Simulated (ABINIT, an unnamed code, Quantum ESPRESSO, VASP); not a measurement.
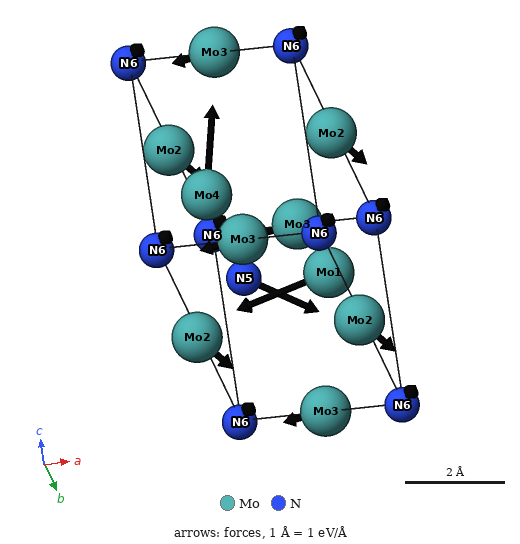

Mo₂N (6 atoms) with its atoms moved off their places at random, by some hundredths of an ångström. The arrows are the forces from VASP (PBE potentials, release 64 Mo_sv, N). The parent cell is a structure as deposited in the Crystallography Open Database.

```
Mo N
1.0
    -2.10000    2.10000    4.00000
     2.10000   -2.10000    4.00000
     2.10000    2.10000   -4.00000
Mo N
4 2
Direct
  0.74375 0.75614 0.01330
  0.49020 0.98658 0.49796
  0.02428 0.51316 0.51150
  0.26517 0.25246 0.00806
  0.73745 0.23827 0.47693
  0.00589 0.98825 0.99566
```

The same cell was run in four programs or potential sets. Alike in all runs: functional PBE; k mesh 9 × 9 × 9 on the run's cell of 6 atoms; occupations fermi-dirac, width 0.05 eV; no spin polarisation; no spin-orbit coupling. The table gives the size of the force on four of the six atoms, with the net force on the cell removed.

| program | force on Mo1 (eV/Å) | force on Mo2 (eV/Å) | force on Mo4 (eV/Å) | force on N5 (eV/Å) |
| --- | --- | --- | --- | --- |
| VASP (PBE potentials, release 64 Mo_sv, N) | 1.630 | 0.491 | 1.344 | 1.343 |
| ABINIT (JTH PAW PBE v2.0) | ? | ? | ? | ? |
| unnamed code (unnamed-code PAW soft_1) | 1.608 | 0.483 | 1.320 | 1.334 |
| Quantum ESPRESSO (SSSP 1.3 efficiency) | 1.595 | 0.483 | 1.305 | 1.318 |

> Estimate the row of ABINIT (JTH PAW PBE v2.0).

1.635 eV/Å on Mo1, 0.489 eV/Å on Mo2, 1.344 eV/Å on Mo4 and 1.365 eV/Å on N5. The medians of the other rows are 1.608, 0.483, 1.320, 1.334 eV/Å.

> How well do the programs agree?

The force on Mo1, the largest, spans 1.595 to 1.635 eV/Å. Against the median force vectors, the rows deviate by 0.016 eV/Å rms as a rule and by 0.018 eV/Å at most. With one functional throughout, the spread comes from potentials, basis sets and numerical settings. Deviations count direction as well as size.

Cost of the runs:

- VASP: on 1 core of an Intel Xeon Platinum 8559C (Emerald Rapids), started by `mpirun -np 1 vasp_std > vasp.out`.
- ABINIT: on 4 cores (one MPI rank each) of an Arm Neoverse V2, started by `mpirun --bind-to none -np 4 abinit run.abi > log 2>&1`.
- unnamed code: 65 s of wall time on 1 thread of an Intel Xeon at 2.3 GHz, started by `dft run input.yaml --threads 1 --pin off --max-ram 3584MiB --backend cpu --events-out ev --progress --plain --runs-dir out`.
- Quantum ESPRESSO: on 2 cores (one MPI rank each) of an Arm Neoverse V2, started by `OMP_NUM_THREADS=1 mpirun -n 2 pw.x -nk 2 -in pw.in > pw.out`.

Each run was timed once on a shared host, so it is rough. A time includes anything else that the run computed. The unnamed code was a development build. The version of Quantum ESPRESSO was 7.5.
